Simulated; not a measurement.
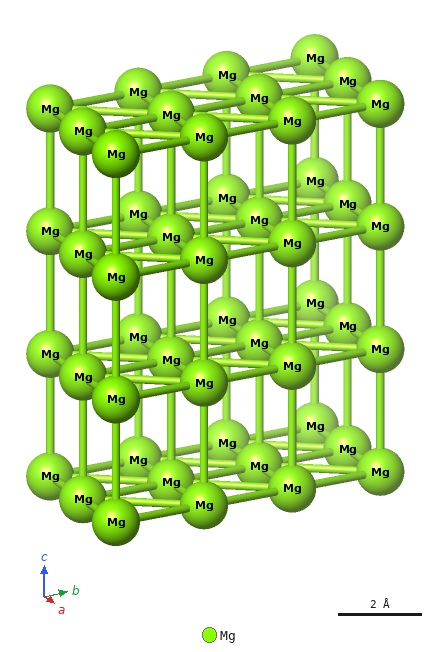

Reference structure: a symmetric starting cell of Mg. Style: ball-and-stick. Shown: the cell of the calculation, repeated 2 × 3 × 3 with one cell outlined, slightly off an axis.

Computed with an electronic-structure code, DFT PBE, scalar-relativistic, plane waves, PAW. Settings: plane-wave cutoff 420 eV; k-point mesh 15 × 15 × 14; occupations gaussian; smearing width 0.1 eV; no spin polarisation.

The variant: The cell is strained by +0.4 % along c and +1.9 % across it (volume +4.4 %), the atoms keeping their fractional coordinates. No relaxation follows. The starting cell wasn't computed here and needn't be at equilibrium, so the pressure needn't be due to the change alone.

**What is the effect?**

Near-neighbour distances before and after: Mg–Mg 3.049 → 3.058 to 3.110 Å. The space group stays P6/mmm (No. 191). The pressure is −0.1 GPa (not all of it need come from the change, since the unchanged cell can be under pressure at this level too). The principal stresses (compression positive) are 0.6 GPa along c and −0.4 GPa across it. All forces vanish by symmetry.

Drawn alike, the variant:

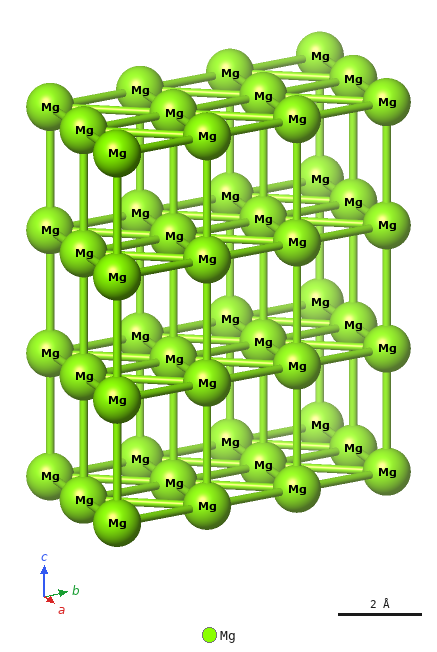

Run time: the PBE single point behind this took 2.8 s of wall time on one thread (processor not recorded). The program was a development build.
